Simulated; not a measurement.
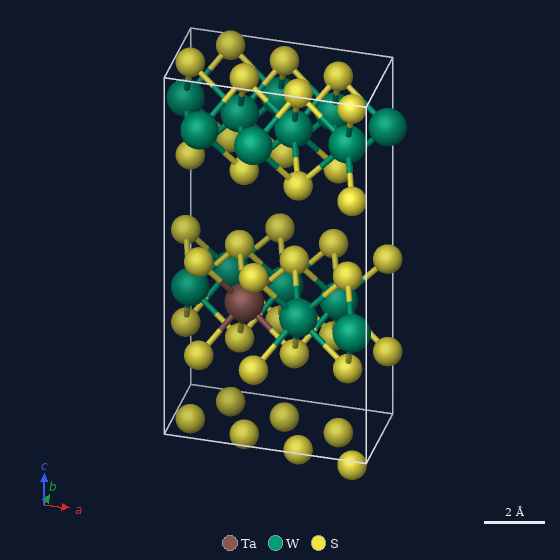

View from a general direction, drawn as a ball-and-stick model. The lines enclose the supercell; boundary atoms appear with their images. The host is WS₂, in a cell of 42 sites, and the cell carries a charge of -1.

Question: Name the defect and give its surroundings.

Answer: Tantalum on a tungsten site (a substitutional impurity). It is bonded to six S in a trigonal prismatic arrangement at about 2.4 Å. Some metal-metal contacts may not be counted.

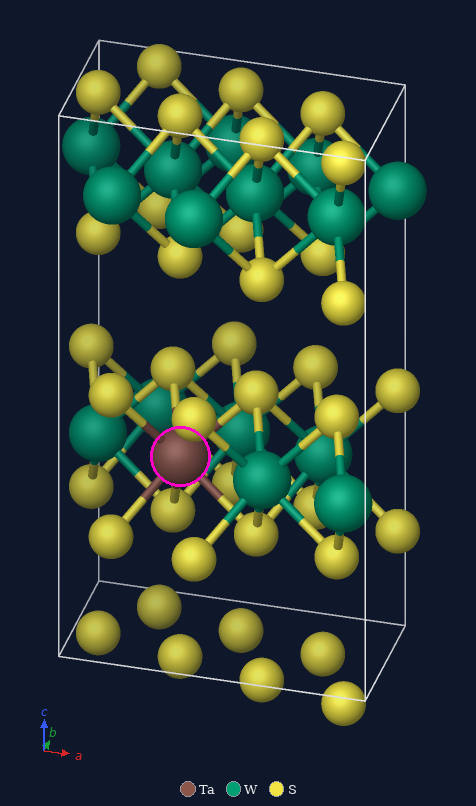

The same cell with a ring at the defect's site.

The atoms were relaxed in the host's cell with DFT PBE+D3(BJ), scalar-relativistic, plane waves, PAW.

Timing: a run of the PBE+D3(BJ) relaxation behind this (42 atoms in its input) took 51 s on 4 threads of Arm Neoverse V1, with a peak memory of 3.1 GiB. The machine was shared, so the time is rough. The program was a development build.
